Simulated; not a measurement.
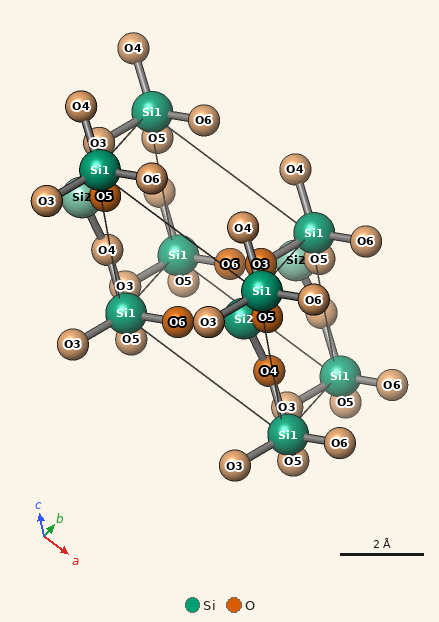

*The structure as given in the input (ball-and-stick view of the cell of the calculation, set on other vectors, seen slightly off an axis; neighbours outside the cell are drawn fainter; atoms are numbered from 1 in the order of the input). An atom can appear more than once, as a periodic image.*

Near neighbours in the periodic cell (some may lie outside the picture): Si has 4 O at 1.48 to 1.70 Å; O has 2 Si at 1.48 to 1.70 Å.

Single-point calculation, with input and output: SiO2

SiO2 (P1, 6 atoms in the cell), computed with DFT LDA, scalar-relativistic, plane waves, PAW, no spin polarisation.

The structure derives from an entry of the Crystallography Open Database. It belongs to a series of runs on one base structure; here: atom 1 (Si) moved by (-0.100, +0.100) A along [1 1 0] and z. Figures and captions count atoms from 1; the log counts them from 0 in places.

Input
```yaml
crystal:
  lattice:
    - [-2.4624995674, 2.4624995674, 3.6436692979]
    - [2.4624995674, -2.4624995674, 3.6436692979]
    - [2.4624995674, 2.4624995674, -3.6436692979]
  atoms:
    - { symbol: Si, position: [-0.0006350698, -0.0006350698, -0.0287150012] }
    - { symbol: Si, position: [0.75, 0.25, 0.5] }
    - { symbol: O, position: [0.9742769794, 0.625, 0.8492769794] }
    - { symbol: O, position: [0.375, 0.2242769794, 0.3492769794] }
    - { symbol: O, position: [0.7757230206, 0.125, 0.1507230206] }
    - { symbol: O, position: [0.875, 0.0257230206, 0.6507230206] }
basis:
  ecutwfc: 420
kpoints:
  mp_grid: { grid: [8, 8, 8] }
hamiltonian:
  xc: lda
scf:
  occupations: { method: gaussian, width: 0.05 }
output:
  forces: true
  stress: true
  eigenvalues: true
  write_density: true
  write_potential: true
  elf: true
  volumetric_format: npy
```

Command:
```bash
dft run input.yaml --threads 2 --pin off --max-ram 5120MiB --backend cpu --events-out ev --progress --plain --runs-dir out
```

The program's output
```
Engine: dft, x86_64-unknown-linux-gnu
Pseudopotentials: kind: paw
Pseudopotential: Si, paw, valence charge 4, recommended cutoff 420 eV (normal), Si.paw
Pseudopotential: O, paw, valence charge 6, recommended cutoff 420 eV (normal), O.paw
Functional definition: SPW92
  exchange = slater_x
  correlation = pw_c
Crystal: 6 atoms, lattice volume = 88.379 Å³
Basis set: ecut = 420 eV, 1737 PW (Γ)
Bands: 22, of which v1, the nominal top of the filled ones, is band 16 counted from 1 (15 counted from 0)
Symmetry: 1 space group operations
Space group: P1 (ITA 1), of the structure as read, at distance tolerance 4.5e-5 Å
k-points: 260 of 512 (time reversal used)
Non-local potential: Si, projectors of the file, l = 0: 2, l = 1: 2, l = 2: 2
Non-local potential: O, projectors of the file, l = 0: 2, l = 1: 2, l = 2: 1
PAW form: soft (Blöchl's): semilocal exchange-correlation on the pseudo side does not see the compensation charge
PAW frozen core: Si, regenerated for the run's functional, and the local potential with it (the file was generated under x = pbe(κ = 0.804, μ = 0.2195149727645171), c = pbe(β = 0.06672455060314922))
PAW frozen core: O, regenerated for the run's functional, and the local potential with it (the file was generated under x = pbe(κ = 0.804, μ = 0.2195149727645171), c = pbe(β = 0.06672455060314922))
PAW one-centre angular grid: Si, 110 points (default); XC on 64 Gauss nodes
PAW one-centre angular grid: O, 110 points (default); XC on 64 Gauss nodes
Initial density: superposition of atomic densities (neutral atoms: chi_scale 0, normalization atom), corrected by the library's trained network
Initial wavefunctions: pseudopotential atomic-orbital guess
Functional: x = slater, c = lda
SCF iter   1: F=—  HF=-3444.873177 eV  |F-HF|=—  |Δ(HF+E_count)|=         —  Δρ=1.15e-2  dr2=1.04e-1  ethr=1.77e-3  ⟨swp⟩=6.9  Hψ=34780  notcnv=0  defer=32
preconditioner: auto → none  [insulator: Δε(μ)=5.303 eV  Ē_g=16.307 eV  σ=0.050 eV  W_gap=1.00  n_scr=14 (ndim 8)  ℏωp=22.3 eV  f_vac=0.246  D(μ)=0.00/eV (n_scr^D=0)  ε∞_Penn≈2.9]
SCF iter   2: F=—  HF=-3444.848233 eV  |F-HF|=—  |Δ(HF+E_count)|=   2.49e-2  Δρ=5.57e-3  dr2=1.30e-2  ethr=3.24e-4  ⟨swp⟩=2.0  Hψ=11955  notcnv=0  defer=413
SCF iter   3: F=—  HF=-3444.843819 eV  |F-HF|=—  |Δ(HF+E_count)|=   4.41e-3  Δρ=1.39e-3  dr2=6.42e-4  ethr=4.05e-5  ⟨swp⟩=2.0  Hψ=9554  notcnv=0  defer=413
SCF iter   4: F=—  HF=-3444.843636 eV  |F-HF|=—  |Δ(HF+E_count)|=   1.83e-4  Δρ=5.22e-4  dr2=1.91e-4  ethr=2.01e-6  ⟨swp⟩=2.1  Hψ=9210  notcnv=0  defer=413
SCF iter   5: F=—  HF=-3444.843581 eV  |F-HF|=—  |Δ(HF+E_count)|=   5.49e-5  Δρ=5.74e-5  dr2=1.58e-6  ethr=5.97e-7  ⟨swp⟩=2.0  Hψ=8843  notcnv=0  defer=413
SCF iter   6: F=—  HF=-3444.843581 eV  |F-HF|=—  |Δ(HF+E_count)|=   3.88e-8  Δρ=1.31e-5  dr2=5.73e-8  ethr=3.13e-10  ⟨swp⟩=15.3  Hψ=48154  notcnv=0
SCF iter   7: F=-3444.843581 eV  HF=-3444.843581 eV  |F-HF|=2.16e-8  |Δ(HF+E_count)|=   3.26e-8  Δρ=6.23e-6  dr2=2.66e-8  ethr=1.79e-10  ⟨swp⟩=6.8  Hψ=37109  notcnv=0
SCF 1 converged in 7 iterations: F = -3444.843581 eV  dr2 = 2.66e-8
  greatest PAW one-centre occupation: 0.867 electrons in one spin orbital (limit 2), on the O atom at site 5 (counted from 0), in its partial waves of l = 0
```

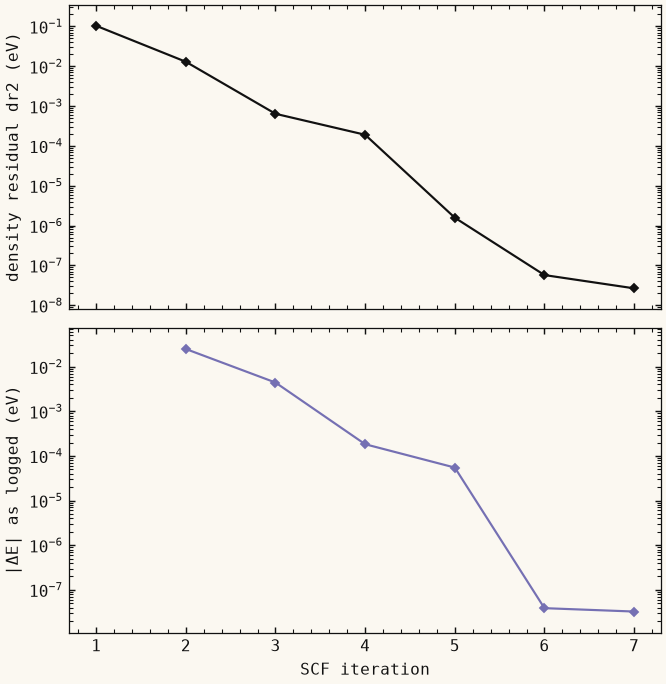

*Convergence of the self-consistent field: density residual dr2 and size of the energy change against the SCF iteration.*

The residual falls at every step.

```
SCF converged after 7 iterations
Free energy (F): -3444.843581 eV
Harris-Foulkes:  -3444.843581 eV  (|F-HF|=2.16e-8)
Internal energy: -3444.843581 eV  (E = F + TS)
E sigma→0 (E₀):  -3444.843581 eV
Fermi energy:    3.523375 eV
--- Per-component energies (eV) ---
  E_band       = -194.749887
  E_kinetic    = 802.009797
  E_local      = -2331.803615  (includes V_loc(G=0)·N_el)
  E_nonlocal   = 251.901833
  E_hartree    = 856.219487
  E_xc         = -401.635474
  E_vxc        = -469.981246  (∫ρ·V_xc dr)
  E_paw        = -1566.394646  (= ΣΔE_a)
  E_vpaw       = -159.324865  (= ΣTr[D̂ρ^β])
  E_aug_tail   = 0.010640  (compensation charges beyond the density's cutoff)
  E_ewald      = -1055.707949
  E_core_change = 0.556347  (= ΣΔE_core)
  E_smearing   = -0.000000  (= −TS)
  E_closure    = -0.000000  (closes the sum)
  Σ components = -3444.843581   (vs F -3444.843581, Δ=0.00e0)
--- Forces (eV/Å), atoms counted from 1 ---
  atom   1  Si     3.26877917     5.43588674    -5.33446253
  atom   2  Si    -0.35506815    -0.98609150     1.11459614
  atom   3  O      0.27208471    -0.23340844     0.46246028
  atom   4  O     -0.36354160    -0.47932915    -0.12527475
  atom   5  O     -1.27589789     0.25797488     1.01557517
  atom   6  O     -1.54630498    -3.99498720     2.86706426
  max |Σ_I F_I| component: 5.13e-5 eV/Å
--- Stress (GPa, compression-positive) ---
       -4.239004       3.867873      -0.105682
        3.867874       8.489896      -7.972696
       -0.105683      -7.972696       1.212991
  P = ⅓ Tr σ = 1.8213 GPa (18.213 kbar)
--- Band table (eV; the first three rows and the last of 260) ---
  k-point 0: bands = ["-18.6889", "-16.8098", "-16.0649", "-15.6583", "-8.7295", "-5.3028", "-4.8364", "-4.6445", "-2.1843", "-1.8016", "-1.1308", "-1.0136", "-0.8974", "-0.0475", "0.5797", "0.7948", "6.2520", "9.1714", "10.8521", "11.1819", "11.4358", "12.0855"]
  k-point 1: bands = ["-18.6364", "-16.8345", "-16.1256", "-15.6835", "-8.5721", "-5.3466", "-4.8631", "-4.5247", "-2.2610", "-1.7693", "-1.2213", "-1.0957", "-0.9205", "-0.0555", "0.5460", "0.7611", "6.5828", "9.3548", "10.5467", "10.9420", "11.7438", "11.9379"]
  k-point 2: bands = ["-18.4927", "-16.9167", "-16.2761", "-15.7297", "-8.1451", "-5.5818", "-4.7742", "-4.2865", "-2.4428", "-1.7730", "-1.5314", "-1.1669", "-0.8907", "-0.1198", "0.4538", "0.6929", "7.4374", "9.7349", "10.2609", "10.6617", "11.6919", "11.9782"]
  k-point 259: bands = ["-18.2104", "-17.1112", "-16.5139", "-15.7918", "-6.9791", "-6.1354", "-4.6626", "-3.9963", "-2.4340", "-2.2302", "-1.6765", "-1.2795", "-1.0508", "-0.4831", "-0.0821", "0.6726", "9.1052", "9.3667", "10.3675", "10.7926", "11.9512", "12.2427"]
```

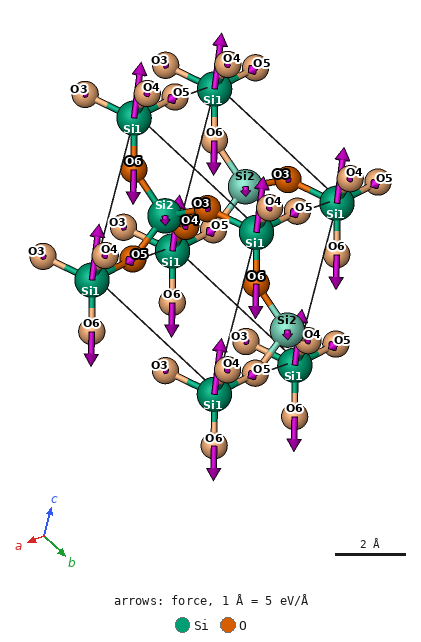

*Forces on the atoms as pink arrows (ball-and-stick view of the cell of the calculation, seen slightly off an axis; neighbours outside the cell are drawn fainter; atoms are numbered from 1 in the order of the input).*

The largest act on Si1 (8.29 eV/Å); O6 (5.15 eV/Å). The geometry is not a stationary point of this energy.

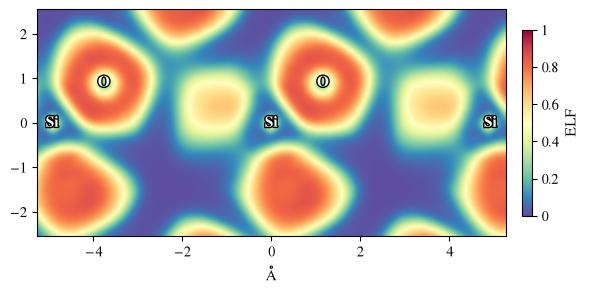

*Electron localisation function on the (010) plane of the conventional cell.*

Si–O (1.48 Å): the ELF peaks at about 0.85 between the atoms (a polar covalent bond). The fields are those of the smooth PAW valence density.

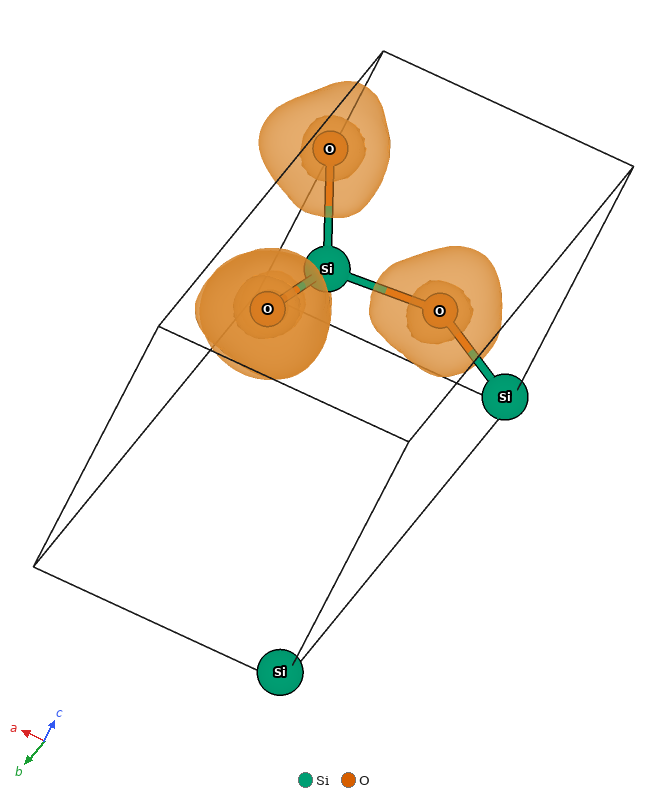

*Isosurface of the electron localisation function at 0.75 (orange), seen at an oblique angle. Core shells and regions of very low density are left out. Sticks mark near contacts. The outline is the cell set on symmetry axes.*

Si–O (1.61 Å): the ELF peaks at about 0.85 between the atoms (a shared but strongly polarised pair).

Results in brief

```json
{"quantity": "outcome", "value": "converged"}
{"quantity": "space group (tolerance 0.01 Å)", "value": "P1 (1)"}
{"quantity": "electrons treated", "value": "32"}
{"quantity": "free energy", "value": "−3444.8436 eV"}
{"quantity": "Fermi energy", "value": "3.523 eV"}
{"quantity": "gap on the k-point mesh", "value": "5.46 eV"}
{"quantity": "pressure", "value": "1.82 GPa"}
{"quantity": "largest force (length of the vector)", "value": "8.288 eV/Å"}
{"quantity": "hardware", "value": "2 threads of Intel Xeon (Granite Rapids), 32 GiB of memory available, shared host"}
{"quantity": "wall time", "value": "16 s (CPU time 32 s)"}
{"quantity": "peak memory", "value": "0.71 GiB"}
```
